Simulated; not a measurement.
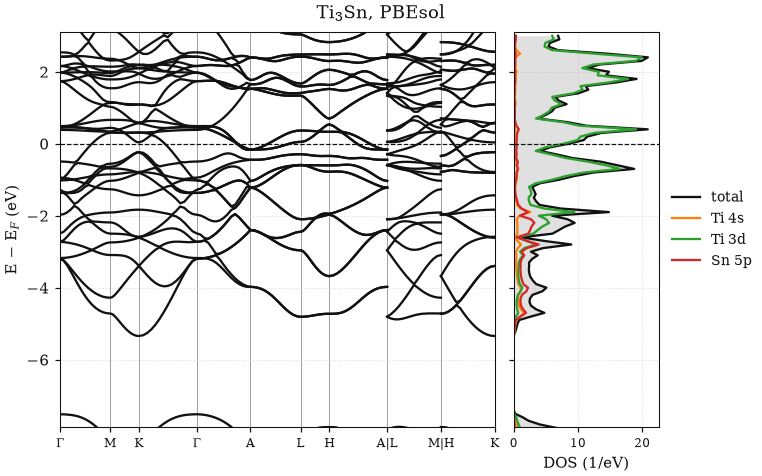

Band structure and density of states. Energies are counted from the Fermi level. The partial curves are projected on Löwdin-orthogonalised atomic shells.

### Which Bravais lattice do the labels of the path belong to?

A hexagonal (primitive) lattice: the path Γ–M–K–Γ–A–L–H–A|L–M|H–K runs through the special points of its Brillouin zone.

Structure: Ti3Sn, space group P6_3/mmc, 8 atoms in the cell.

Level of theory: DFT PBEsol, scalar-relativistic, plane waves, PAW, no spin polarisation, 6×6×8 k mesh, Gaussian smearing of 0.1 eV.

### Does this material conduct, going by its bands?

A metal: 5 bands cross the Fermi level along this path.

### Which levels at Γ lie nearest to the Fermi level?

At Γ the nearest levels lie 0.49 eV below and 0.38 eV above the Fermi level.

### What is the density of states at the Fermi level?

The density of states at the Fermi level isn't well fixed here: it changes fast, and within 0.3 eV it runs from 4.1 to 14 per eV and cell.

Time and hardware: a run of the PBEsol single point behind this (8 atoms in its input) took 45 s on 2 threads of Intel Xeon Platinum 8559C (Emerald Rapids), with a peak memory of 0.98 GiB. The host was shared, so the time is rough. The program was a development build.
